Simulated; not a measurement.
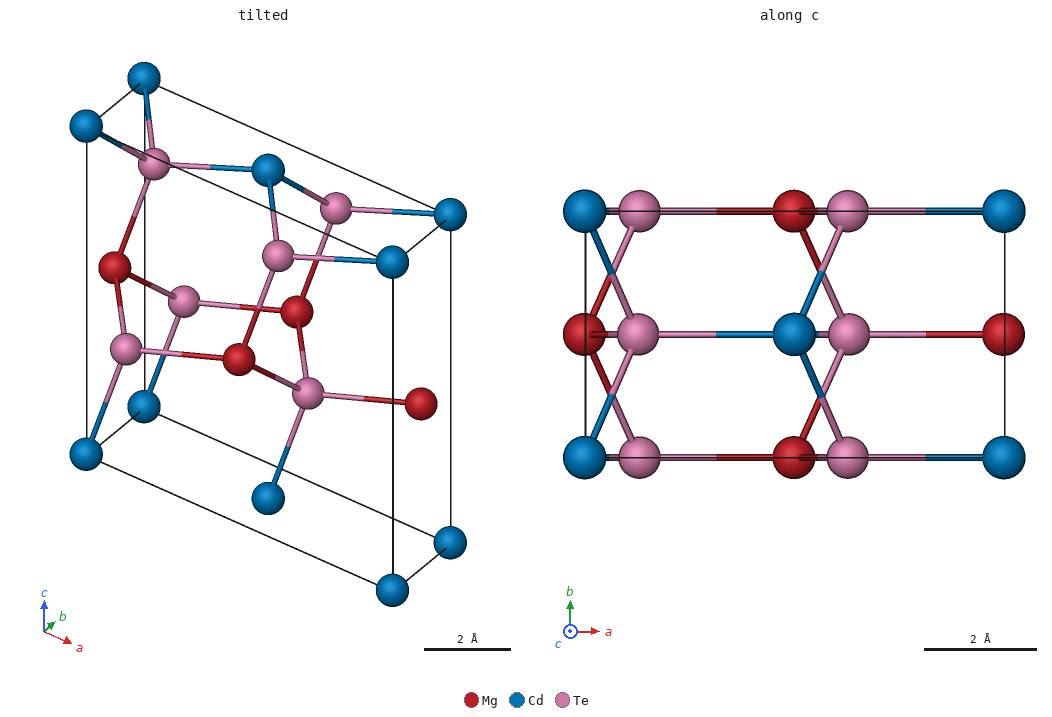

View slightly off an axis and along the c axis, drawn as a ball-and-stick model. One conventional unit cell is framed, with atoms on its boundary repeated.

MgCdTe₂, space group Cm (No. 8), a = 7.985 Å, b = 4.423 Å, c = 7.959 Å, α = 90.00°, β = 109.54°, γ = 90.00°. Its origin is a structure listed in the Materials Project. The cell was then strained or its atoms displaced on purpose. It went into a calculation with the program.

This one geometry was computed with an electronic-structure code (DFT, plane waves, PAW) at three levels of theory: PBE, HSE06 and r2SCAN. It was relaxed with r2SCAN and then strained.

Q: How does the band gap change with the level of theory?

A: PBE: a gap of 1.30 eV, direct; r2SCAN: a gap of 1.83 eV, direct; HSE06: a gap of 2.16 eV, direct.

Q: Collect the results in a table.

A:
| level | cutoff (eV) | k-mesh of the run's cell | gap (eV) | pressure (GPa) |
| --- | --- | --- | --- | --- |
| PBE | 420 | 6×6×6 | 1.30 | 2.6 |
| HSE06 | 420 | 4×4×4 | 2.16 | 1.8 |
| r2SCAN | 500 | 6×6×6 | 1.83 | 1.7 |

Gaps are taken on the k-mesh, the band path or extra points of each run.

Wall time of the runs with 4 atoms in the input: PBE single point, 9.6 s; r2SCAN single point, 19 s; HSE06 single point, 2 min. They ran on 4 threads of Arm Neoverse V2. This isn't a like-for-like benchmark. The hosts were shared with other jobs. The program was a development build.
